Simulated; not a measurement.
**HfBrN: density, localisation and related maps**

```
Hf Br N
1.0
     3.60716    0.00000    0.00000
    -1.80358    3.12390    0.00000
     0.00000    0.00000   29.32254
Hf Br N
6 6 6
Direct
  0.00000 0.00000 0.21085
  0.66667 0.33333 0.54418
  0.33333 0.66667 0.87752
  0.66667 0.33333 0.12248
  0.33333 0.66667 0.45582
  0.00000 0.00000 0.78915
  0.33333 0.66667 0.05497
  0.00000 0.00000 0.38830
  0.66667 0.33333 0.72164
  0.33333 0.66667 0.27836
  0.00000 0.00000 0.61170
  0.66667 0.33333 0.94503
  0.00000 0.00000 0.13713
  0.66667 0.33333 0.47047
  0.33333 0.66667 0.80380
  0.66667 0.33333 0.19620
  0.33333 0.66667 0.52953
  0.00000 0.00000 0.86287
```

Space group R-3m; a structure from a database of computed crystals, not necessarily the ambient phase.

All numbers below come from DFT PBE+D3(BJ), scalar-relativistic, plane waves, PAW.

Core electrons are frozen (PAW), and the valence fields are smoothed inside the atomic spheres.

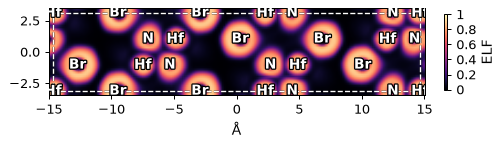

Figure 1. ELF on the (110) plane of the conventional cell.

### Read the bonding off the picture.

- The section cuts through Hf, Br and N sites.
- Hf–N (2.13 Å): the ELF peaks at about 0.85 in the valence shell of N, 0.6 Å from its nucleus, and is about 0.25 at the midpoint (no localised pair shows between them).
- Hf–Br (2.87 Å): the ELF is about 0.35 at the midpoint.
- The features right at Hf lie inside the PAW spheres, where the map follows smoothed inner orbitals and isn't to be read closely.

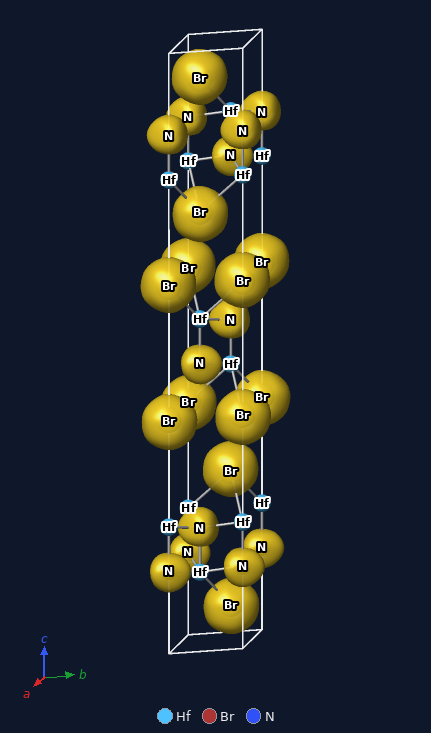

Figure 2. Isosurface of the ELF at 0.65 (yellow), seen slightly off an axis. Core shells and regions of very low density are left out. Sticks mark near contacts.

### What do the ELF domains correspond to?

The ELF exceeds this value in six regions wrapped around Br (the valence shell of each) and six regions wrapped around N (the valence shell of each), counted in one cell of 18 atoms. Regions shared between cells count once.

### Does the calculation make it a metal, or give it a gap?

It is gapped, with a Kohn–Sham gap of 1.8 eV on the k-point mesh, an upper bound to the gap of this method.

Cost: the PBE+D3(BJ) single point behind this (6 atoms in its input) took 32 s of wall time on one thread (processor not recorded). Command: `dft run input.yaml --threads 1 --pin off --max-ram 3072MiB --backend cpu --events-out ev --progress --plain --runs-dir out`. The program was a development build.
